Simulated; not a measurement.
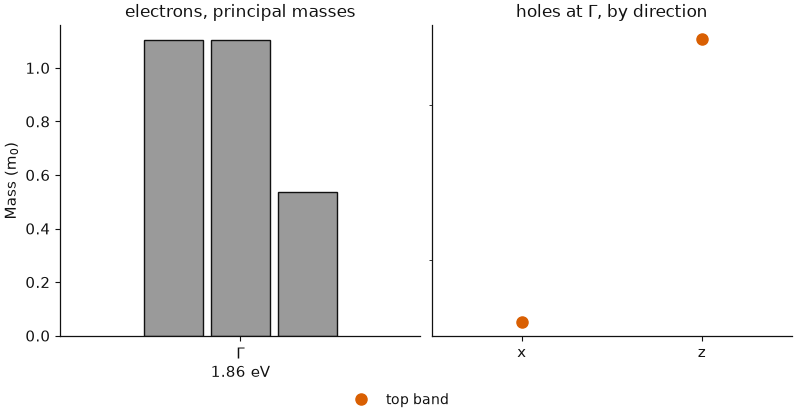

Effective masses at the band extrema of rutile TiO$_{2}$, space group P4_2/mnm (No. 136), 6 atoms in the cell, in a cell relaxed beforehand (a = 4.591 Å, c = 2.939 Å (tetragonal axes)), in units of the free-electron mass, from finite differences of the levels. Left, the three principal masses of each conduction valley, with its energy above the valence top; right, the masses of the band at the valence top.

Computed with an electronic-structure code: PBEsol, all-electron LAPW, no spin polarisation, no spin-orbit coupling, 6×6×8 k mesh, fixed occupations.

> What are the masses of the lowest valley?

It lies at Γ, 1.86 eV above the valence top, with one mass of 0.538 and two of 1.1. Its 1 equivalent valley gives a density-of-states mass N^(2/3) (m1 m2 m3)^(1/3) = 0.869.

> How do the hole masses depend on direction?

Along x (in the plane) 2.67; along z (along c) 4.52.

Not shown: two further valence bands at Γ, 0.454 eV under the top.

LDA, GGA and most meta-GGA functionals understate gaps. An understated gap makes light masses too light.

Run time: a run of the calculation behind this (6 atoms in its input) took 60 s on one thread of Intel Xeon Platinum 8488C (Sapphire Rapids), with a peak memory of 0.71 GiB. The host was shared, so the time is rough. The program was a development build.
